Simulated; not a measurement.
The input:

```
crystal:
  lattice:
    - [6.4085529066, 0.0, 0.0]
    - [0.0, 5.0685979598, 0.0]
    - [0.0, 0.0, 22.4749645551]
  atoms:
    - { symbol: Hf, position: [0.5, 0.75, 0.3559516181] }
    - { symbol: Hf, position: [0.0, 0.75, 0.3559516181] }
    - { symbol: Hf, position: [0.75, 0.25, 0.3971082986] }
    - { symbol: Hf, position: [0.25, 0.25, 0.3971082986] }
    - { symbol: Hf, position: [0.75, 0.75, 0.4794216597] }
    - { symbol: Hf, position: [0.25, 0.75, 0.4794216597] }
    - { symbol: Hf, position: [0.0, 0.25, 0.5205783403] }
    - { symbol: Hf, position: [0.5, 0.25, 0.5205783403] }
    - { symbol: Hf, position: [0.0, 0.75, 0.6028917014] }
    - { symbol: Hf, position: [0.5, 0.75, 0.6028917014] }
    - { symbol: Hf, position: [0.25, 0.25, 0.6440483819] }
    - { symbol: Hf, position: [0.75, 0.25, 0.6440483819] }
basis:
  ecutwfc: 420
kpoints:
  mp_grid: { grid: [3, 4, 1] }
hamiltonian:
  xc: pbe
scf:
  occupations: { method: gaussian, width: 0.1 }
output:
  forces: true
  eigenvalues: true
  write_density: true
  write_potential: true
  elf: true
  volumetric_format: npy
relax:
  adjacent_minimum: "off"
  f_tol: 0.03
  max_steps: 70
  constraints: [{ sites: [0, 1, 2, 3, 4, 5] }]
efield:
  axis: 3
  dipole_correction: true
  ramp_width: 0.04
```

Launched with:
```bash
dft run input.yaml --threads 4 --pin off --max-ram 10240MiB --backend cpu --events-out ev --progress --plain --runs-dir out
```

What does the potential across the slab give for the work function?

The work function is 3.87 eV at the right face and 3.77 eV at the left. The vacuum levels differ by 0.10 eV, so the slab carries a dipole along its normal. Atoms held fixed in the relaxation can make the faces differ, or add to their difference. The outermost atoms are 6.3 Å apart, which leaves 16.1 Å of vacuum in a cell 22.5 Å high.

Spin-orbit coupling is left out, which matters for Hf.

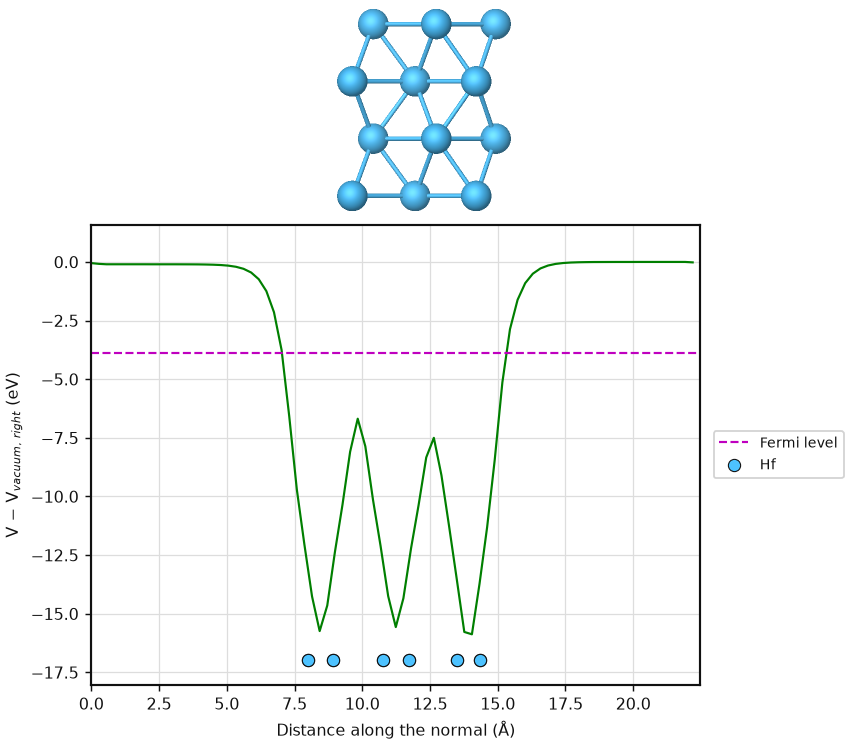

Plane-averaged electrostatic potential energy of an electron across the slab; circles at the bottom mark the heights of the atoms (positions after relaxation). The structure is drawn too.

The PBE relaxation behind this (12 atoms in its input) took 2.4 min of wall time on 4 threads of Arm Neoverse V1, with a peak memory of 2.8 GiB. The host was shared with other jobs. The program was a development build.
